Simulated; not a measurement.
System: Ta.

Input

```
crystal:
  lattice:
    - [0.0, 1.872625, 2.11]
    - [2.11, 0.0, 2.11]
    - [2.11, 1.872625, 0.0]
  atoms:
    - { symbol: Ta, position: [0.0, 0.0, 0.0] }
basis:
  ecutwfc: 420
kpoints:
  mp_grid: { grid: [20, 20, 20] }
hamiltonian:
  xc: pbesol
scf:
  occupations: { method: gaussian, width: 0.15 }
output:
  forces: true
  stress: true
  eigenvalues: true
  write_density: true
  write_potential: true
  elf: true
  volumetric_format: npy
```

Run with:

```sh
dft run input.yaml --threads 1 --pin off --max-ram 2560MiB --backend cpu --events-out ev --progress --plain --runs-dir out
```

Below, planes, directions and counts refer to the conventional cell (a = 2.98 Å, b = 2.98 Å, c = 3.75 Å, α = 90.00°, β = 90.00°, γ = 90.00°).

Space group I4/mmm; changed on purpose from its base cell (strain -0.1125 x Voigt [0, 1, 0, 0, 0, 0], atoms carried along); computed pressure about 18 GPa in this cell; computed without spin polarisation.

Method: DFT PBEsol, scalar-relativistic, plane waves, PAW.

What can the converged valence pseudo-density and electron localisation function tell about the bonding?

Ta–Ta (2.82 Å): ρ at the midpoint is about 0.33 e/Å³; the ELF is about 0.30 at the midpoint (no shared electron pair shows on this line).
Ta–Ta (2.98 Å): ρ is about 0.28 e/Å³ halfway; the ELF is about 0.30 at the midpoint.

Does the calculation make it a metal, or give it a gap?

It has no gap at the Fermi level in this calculation.

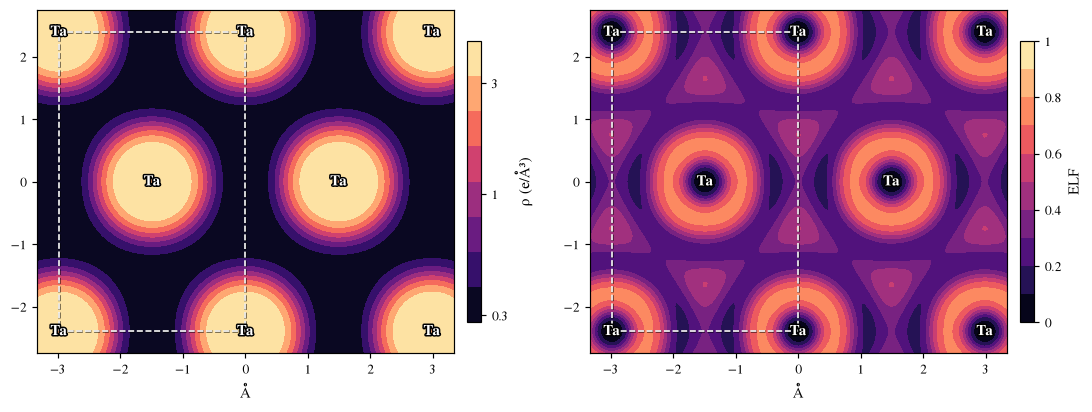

Computed valence pseudo-density and electron localisation function on the (101̄) plane of the conventional cell, in this order. 

Core electrons are frozen (PAW), and the valence fields are smoothed inside the atomic spheres.

Time and hardware: the PBEsol single point behind this took 5.5 s (wall time) on one thread of Intel Xeon Platinum 8488C (Sapphire Rapids), with a peak memory of 0.46 GiB. The host was shared, and the program was a development build.
